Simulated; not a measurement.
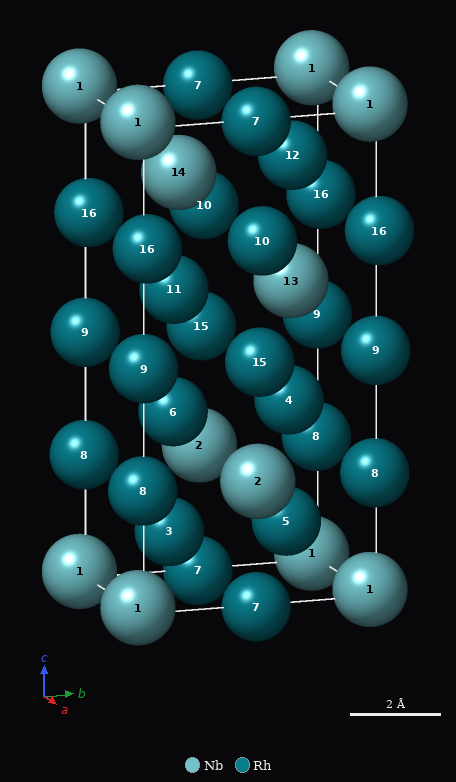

Fig. 1: The structure (spheres-only view of the cell of the calculation, seen slightly off an axis; atoms are numbered from 1 in the order of the input).

NbRh$_{3}$: single-point calculation (part 1 of 2)

NbRh$_{3}$ (interface cell, 16 atoms in the cell), computed with DFT PBE, scalar-relativistic, plane waves, PAW, no spin polarisation.

The structure derives from an entry of the Crystallography Open Database. It belongs to a series of runs on one base structure; here: antiphase boundary on (1 1 0), shift by [0.5, 0, 0.5] of the cube, relaxed, on a denser mesh. Figures and captions count atoms from 1; the log counts them from 0 in places.

Input:
```yaml
crystal:
  lattice:
    - [3.8916031254, 0.0, 0.0]
    - [0.0, 5.5035579194, 0.0]
    - [0.0, 0.0, 11.1164122811]
  atoms:
    - { symbol: Nb, position: [0.0, -0.0258530387, 0.0134636941] }
    - { symbol: Nb, position: [0.0, 0.4905660677, 0.254455939] }
    - { symbol: Rh, position: [0.5, 0.2353768941, 0.1236158975] }
    - { symbol: Rh, position: [0.5, 0.7513062938, 0.3753268164] }
    - { symbol: Rh, position: [0.5, 0.7394067453, 0.1258948993] }
    - { symbol: Rh, position: [0.5, 0.2513676016, 0.3697466876] }
    - { symbol: Rh, position: [0.0, 0.4837056472, -0.0037051372] }
    - { symbol: Rh, position: [0.0, -0.0053909368, 0.2533132593] }
    - { symbol: Rh, position: [0.0, 0.9986323984, 0.5052533124] }
    - { symbol: Rh, position: [0.0, 0.5105932547, 0.7491051007] }
    - { symbol: Rh, position: [0.5, 0.2553909368, 0.6216867407] }
    - { symbol: Rh, position: [0.5, 0.7662943528, 0.8787051372] }
    - { symbol: Nb, position: [0.5, 0.7594339323, 0.620544061] }
    - { symbol: Nb, position: [0.5, 0.2758530387, 0.8615363059] }
    - { symbol: Rh, position: [0.0, 0.4986937062, 0.4996731836] }
    - { symbol: Rh, position: [0.0, 0.0146231059, 0.7513841025] }
basis:
  ecutwfc: 420
kpoints:
  mp_grid: { grid: [16, 9, 6] }
hamiltonian:
  xc: pbe
scf:
  occupations: { method: gaussian, width: 0.1 }
output:
  forces: true
  stress: true
  eigenvalues: true
  write_density: true
  write_potential: true
  elf: true
  volumetric_format: npy
```

Run on 4 threads of AMD EPYC (Zen 3), 128 GiB of memory available, shared host.

Run as:
```bash
dft run input.yaml --threads 4 --pin off --max-ram 9216MiB --backend cpu --events-out ev --progress --plain --runs-dir out
```

The program's output:
```
Engine: dft, x86_64-unknown-linux-gnu
Pseudopotentials: kind: paw
Pseudopotential: Nb, paw, valence charge 13, recommended cutoff 420 eV (normal), Nb.paw
Pseudopotential: Rh, paw, valence charge 17, recommended cutoff 420 eV (normal), Rh.paw
Functional definition: PBE
  parameter kappa = 0.804
  parameter beta = 0.06672455060314922
  exchange = pbe_x(kappa = kappa, mu = beta*pi^2/3)
  correlation = pbe_c(beta = beta)
Crystal: 16 atoms, lattice volume = 238.088 Å³
Basis set: ecut = 420 eV, 4679 PW (Γ), exchange–correlation on 54×80×150 points (8 copies of the dense FFT grid, shifted against one another)
Bands: 154, of which v1, the nominal top of the filled ones, is band 128 counted from 1 (127 counted from 0)
Symmetry: 4 space group operations
Space group: P21/m (ITA 11), of the structure as read, at distance tolerance 6.2e-5 Å
k-points: 252 of 864
Non-local potential: Nb, projectors of the file, l = 0: 3, l = 1: 2, l = 2: 2, l = 3: 1
Non-local potential: Rh, projectors of the file, l = 0: 3, l = 1: 2, l = 2: 2, l = 3: 1
PAW form: soft (Blöchl's): semilocal exchange-correlation on the pseudo side does not see the compensation charge
PAW one-centre angular grid: Nb, 590 points (default); XC on 64 Gauss nodes
PAW one-centre angular grid: Rh, 590 points (default); XC on 64 Gauss nodes
Initial density: superposition of atomic densities (neutral atoms: chi_scale 0, normalization atom), corrected by the library's trained network
Initial wavefunctions: pseudopotential atomic-orbital guess
Functional: x = pbe(κ = 0.804, μ = 0.2195149727645171), c = pbe(β = 0.06672455060314922)
SCF iter   1: F=—  HF=-95050.656769 eV  |F-HF|=—  |Δ(HF+E_count)|=         —  Δρ=7.30e-3  dr2=1.12e-1  ethr=1.77e-3  ⟨swp⟩=5.0  Hψ=119717  notcnv=0  defer=9
preconditioner: auto → Kerker (q_TF=auto, 2.761 Å⁻¹)  [metal: Δε(μ)=0.001 eV  Ē_g=4.921 eV  σ=0.100 eV  W_gap=0.00  n_scr=78 (ndim 8)  ℏωp=27.2 eV  f_vac=0.000  D(μ)=12.92/eV (n_scr^D=120)]
SCF iter   2: F=—  HF=-95050.658719 eV  |F-HF|=—  |Δ(HF+E_count)|=   1.95e-3  Δρ=3.63e-3  dr2=3.02e-2  ethr=4.36e-5  ⟨swp⟩=2.0  Hψ=51075  notcnv=0  defer=146
SCF iter   3: F=—  HF=-95050.657152 eV  |F-HF|=—  |Δ(HF+E_count)|=   1.57e-3  Δρ=5.49e-4  dr2=1.29e-3  ethr=1.18e-5  ⟨swp⟩=2.3  Hψ=44579  notcnv=0  defer=146
SCF iter   4: F=—  HF=-95050.657031 eV  |F-HF|=—  |Δ(HF+E_count)|=   1.21e-4  Δρ=1.43e-4  dr2=1.66e-4  ethr=5.02e-7  ⟨swp⟩=2.1  Hψ=49001  notcnv=0  defer=146
SCF iter   5: F=—  HF=-95050.657018 eV  |F-HF|=—  |Δ(HF+E_count)|=   1.31e-5  Δρ=5.41e-5  dr2=2.09e-5  ethr=6.46e-8  ⟨swp⟩=1.0  Hψ=34458  notcnv=0  defer=146
SCF iter   6: F=—  HF=-95050.656764 eV  |F-HF|=—  |Δ(HF+E_count)|=   2.54e-4  Δρ=1.22e-5  dr2=1.79e-6  ethr=8.16e-9  ⟨swp⟩=1.1  Hψ=34465  notcnv=0  defer=146
SCF iter   7: F=—  HF=-95050.656764 eV  |F-HF|=—  |Δ(HF+E_count)|=   1.96e-8  Δρ=6.97e-6  dr2=1.29e-7  ethr=7.00e-10  ⟨swp⟩=1.4  Hψ=36298  notcnv=0  defer=146
SCF iter   8: F=-95050.656764 eV  HF=-95050.656764 eV  |F-HF|=7.89e-9  |Δ(HF+E_count)|=   6.11e-9  Δρ=1.83e-6  dr2=1.09e-8  ethr=3.91e-11  ⟨swp⟩=10.7  Hψ=215603  notcnv=0
SCF 1 converged in 8 iterations: F = -95050.656764 eV  dr2 = 1.09e-8
  greatest PAW one-centre occupation: 1.000 electrons in one spin orbital (limit 2), on the Rh atom at site 15 (counted from 0), in its partial waves of l = 0
SCF converged after 8 iterations
Free energy (F): -95050.656764 eV
Harris-Foulkes:  -95050.656764 eV  (|F-HF|=7.89e-9)
Internal energy: -95050.592128 eV  (E = F + TS)
E sigma→0 (E₀):  -95050.624446 eV
Entropy (-TS):   -0.064636 eV (-4.040 meV/atom)
Fermi energy:    20.919787 eV
--- Per-component energies (eV) ---
  E_band       = -1427.629421
  E_kinetic    = 8461.666312
  E_local      = -22888.792011  (includes V_loc(G=0)·N_el)
  E_nonlocal   = 4727.131512
  E_hartree    = 8078.263377
  E_xc         = -3369.378645
  E_vxc        = -4200.369833  (∫ρ·V_xc dr)
  E_paw        = -55335.591432  (= ΣΔE_a)
  E_vpaw       = -3683.806107  (= ΣTr[D̂ρ^β])
  E_aug_tail   = 0.010713  (compensation charges beyond the density's cutoff)
  E_ewald      = -34723.901954
  E_smearing   = -0.064636  (= −TS)
  E_closure    = 0.000000  (closes the sum)
  Σ components = -95050.656764   (vs F -95050.656764, Δ=0.00e0)
--- Forces (eV/Å), atoms counted from 1 ---
  atom   1  Nb     0.00000000     0.00069493    -0.01067211
  atom   2  Nb     0.00000000     0.01657735    -0.00497403
  atom   3  Rh     0.00000000     0.00192037     0.01025214
  atom   4  Rh     0.00000000    -0.01206899    -0.00259200
  atom   5  Rh     0.00000000     0.01738031     0.00654759
  atom   6  Rh     0.00000000    -0.02400956     0.00367267
  atom   7  Rh     0.00000000    -0.01358948     0.00123100
  atom   8  Rh     0.00000000    -0.00416008     0.00367648
  atom   9  Rh     0.00000000     0.02400956    -0.00367267
  atom  10  Rh     0.00000000    -0.01738031    -0.00654759
  atom  11  Rh     0.00000000     0.00416008    -0.00367648
  atom  12  Rh     0.00000000     0.01358948    -0.00123100
  atom  13  Nb     0.00000000    -0.01657735     0.00497403
  atom  14  Nb     0.00000000    -0.00069493     0.01067211
  atom  15  Rh     0.00000000     0.01206899     0.00259200
  atom  16  Rh     0.00000000    -0.00192037    -0.01025214
  max |Σ_I F_I| component: 2.17e-18 eV/Å
--- Stress (GPa, compression-positive) ---
        0.511683       0.000000       0.000000
        0.000000       0.530292      -1.645121
        0.000000      -1.645120      -0.089665
  P = ⅓ Tr σ = 0.3174 GPa (3.174 kbar)
--- Band table (eV; the first three rows and the last of 252) ---
  k-point 0: bands = ["-57.6051", "-57.5984", "-57.5680", "-57.5599", "-57.5411", "-57.5397", "-57.5238", "-57.5107", "-57.5038", "-57.4828", "-57.4400", "-57.4228", "-34.3783", "-34.3772", "-34.3424", "-34.2965", "-25.6623", "-25.6571", "-25.6404", "-25.6125", "-25.6093", "-25.6031", "-25.5803", "-25.5684", "-25.5519", "-25.5345", "-25.5168", "-25.5109", "-25.4842", "-25.4759", "-25.4708", "-25.4554", "-25.4430", "-25.4264", "-25.4121", "-25.4069", "-25.4003", "-25.3866", "-25.3658", "-25.3476", "-25.3440", "-25.3223", "-25.3043", "-25.2994", "-25.2877", "-25.2791", "-25.2624", "-25.2548", "-25.2458", "-25.2193", "-25.1961", "-25.1622", "-10.5345", "-10.4738", "-10.4665", "-10.4598", "-10.4202", "-10.4168", "-10.4156", "-10.4118", "-10.3931", "-10.3566", "-10.3106", "-10.2612", "13.5580", "14.9725", "15.0450", "15.1041", "15.2250", "15.3398", "15.6518", "15.6725", "15.6893", "15.8865", "16.0550", "16.1623", "16.1628", "16.2523", "16.2764", "16.3498", "16.3741", "16.5132", "16.5883", "16.7550", "16.7892", "17.0325", "17.0939", "17.1848", "17.2066", "17.3935", "17.6353", "17.7154", "17.7978", "17.8488", "17.9366", "17.9590", "17.9621", "18.0262", "18.2959", "18.3488", "18.3956", "18.5331", "18.7744", "18.8044", "18.9385", "19.0863", "19.1389", "19.1393", "19.3010", "19.3444", "19.3556", "19.3956", "19.5166", "19.5355", "19.5710", "19.6949", "20.0383", "20.0486", "20.0857", "20.2652", "20.3752", "20.5160", "20.5854", "20.7101", "20.7190", "20.8812", "21.2244", "21.2831", "21.3259", "21.4380", "21.7627", "21.8466", "22.1624", "22.3661", "22.4560", "22.7315", "22.7582", "22.9966", "23.0373", "23.0628", "23.1474", "23.2627", "23.3164", "23.6078", "24.0293", "24.0518", "24.1350", "24.4033", "24.4477", "24.4657", "24.6298", "24.6428", "25.0074", "25.1557"]
```

The PBE single point behind this (16 atoms in its input) took 3.1 min on 4 threads of AMD EPYC 7R43 (Zen 3). The machine was shared, and the program was a development build.
